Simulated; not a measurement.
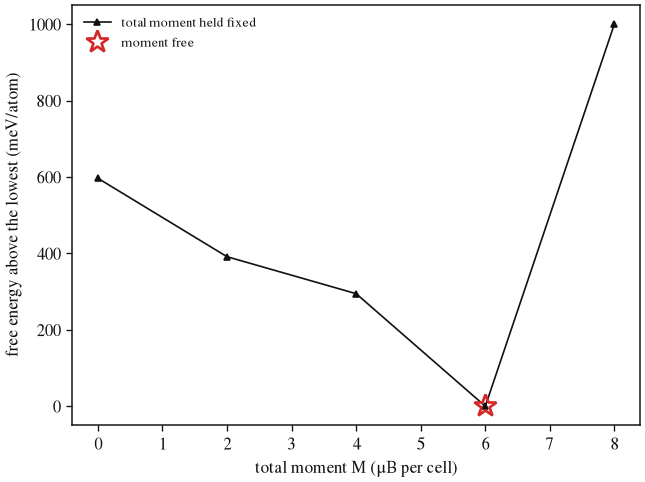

Fixed-spin-moment scan.
The run: CoF2 (P4_2/mnm, 6 atoms in the cell), by DFT, r2SCAN, PAW, plane waves, scalar-relativistic; cutoff 500 eV, 4×4×6 k-mesh, Fermi–Dirac smearing of 0.05 eV, collinear spins.

Which total moment is preferred in this cell?

Among the held moments the energy is lowest at M = 6 μB. The best free run ends at M = 6.0 μB, at or below every held value. Antiparallel orders weren't tried, and these are the states found from these starts; lower ones may exist.

How far does the point at M = 0 lie above the minimum?

About 600 meV/atom. That run is non-magnetic, so this is the energy of forming the moments, not the difference to an antiparallel order, which the scan doesn't reach.

Cost: 7 timed runs behind this (inputs of 6 atoms) took 21 s to 3.8 min of wall time each (median 59 s), on 2 threads (processor not recorded). The program was a development build.
